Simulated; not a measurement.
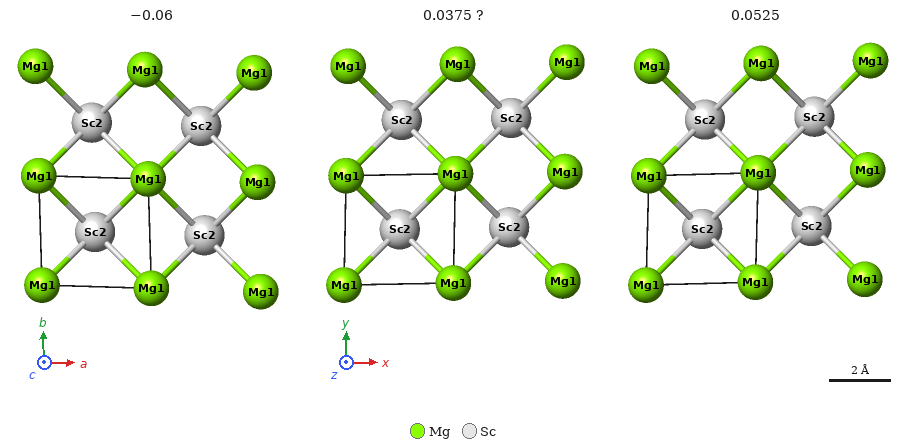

Energy scan for solid MgSc (Pm-3m), in which the cell is strained in shear in the xy plane, with the atoms kept at their fractional coordinates. x, y and z are the Cartesian axes of the input. Style: ball-and-stick. Shown: the cell of the calculation, repeated 2 × 2 × 1 with one cell outlined, along the c axis.

Theory: DFT PBEsol, scalar-relativistic, plane waves, PAW. Set-up: plane-wave cutoff 420 eV; k-point mesh 14 × 14 × 14; occupations gaussian; smearing width 0.15 eV; no spin polarisation. Energies (free energies at the smearing named) are counted from the cell as listed in its source, which wasn't relaxed.

| engineering shear strain | energy change (meV/atom) |
| --- | --- |
| −0.0600 | 13.4 |
| −0.0300 | 3.4 |
| 0.0000 | 0.0 |
| 0.0150 | 0.9 |
| 0.0375 | ? |
| 0.0450 | 7.6 |
| 0.0525 | 10.3 |

One row is withheld. What is its energy?

A straight line between the two neighbours gives 5.9 meV/atom. A cubic through the four nearest rows (0.0000, 0.0150, 0.0450, 0.0525) gives, with Lagrange weights, (−0.0714)(0.0) + (0.2500)(0.9) + (1.2500)(7.6) + (−0.4286)(10.3) = 5.3 meV/atom. The calculation gives 5.3 meV/atom, so the cubic is right to the digits shown and the straight line 0.6 meV/atom too high, as the curve bends upwards here.

The whole profile:

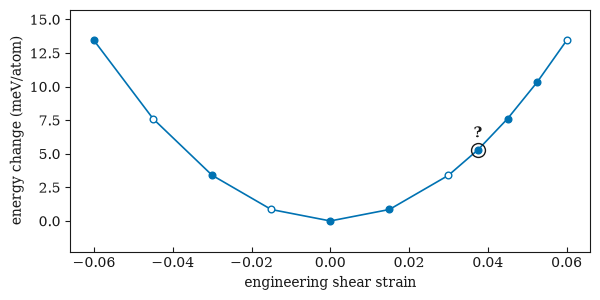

Timing: 7 of the runs behind this (PBEsol single point; inputs of 2 atoms) needed 7.7 to 35 s of wall time each (median 27 s), on one thread (processor not recorded). The program was a development build.
